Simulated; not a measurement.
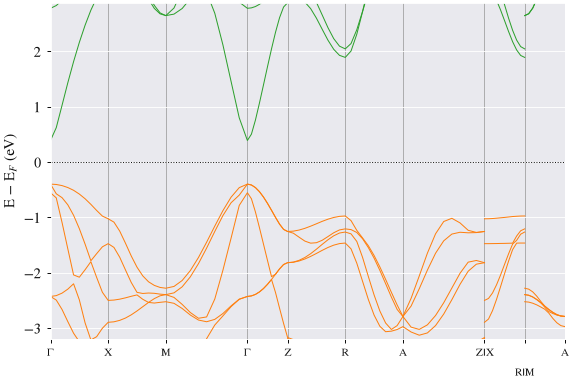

Band structure. Energies are counted from the Fermi level.

Which system does the plot belong to?
A. In, space group I4/mmm, 1 atom in the primitive cell (a = 3.251 Å, c = 4.947 Å (tetragonal axes)); PBEsol
B. ZnCdSe$_{2}$ (ordered alloy on zincblende lattice), space group P-4m2, 4 atoms in the cell, relaxed with r2SCAN (a = 4.151 Å, c = 5.955 Å (tetragonal axes)); PBE
C. zincblende ZnO, space group F-43m, 2 atoms in the primitive cell, volume scaled by a factor 1.08 (cubic a = 4.749 Å); PBE

B. The material is gapped. The gap along this path is 0.79 eV and direct: both edges lie at Γ. Two bands meet at the valence-band top at Γ: it is doubly degenerate (spin aside). The next level lies only 0.16 eV lower. The direct gaps are 2.86 eV at R, 0.79 eV at Γ and 4.92 eV at M. A primitive tetragonal lattice: the path Γ–X–M–Γ–Z–R–A–Z|X–R|M–A runs through the special points of its Brillouin zone.

Method: PBE, built-in PAW set, no spin polarisation, no spin-orbit coupling, 6×6×4 k mesh, 420 eV cutoff.

Spin-orbit coupling is left out, which matters for Se. LDA, GGA and most meta-GGA functionals understate gaps. The cell was built by a generator and needn't be a form met in nature.

Wall time of the runs: PBE+D4 band structure (2 atoms), 2.6 s on one thread of Intel Xeon 6975P-C (Granite Rapids); PBEsol band structure, 7.1 s on one thread of Intel Xeon Platinum 8488C (Sapphire Rapids); PBE band structure (4 atoms), 23 s on 2 threads (processor not recorded). Each time covers all that its run computed. Some hosts were shared with other jobs. The program was a development build.
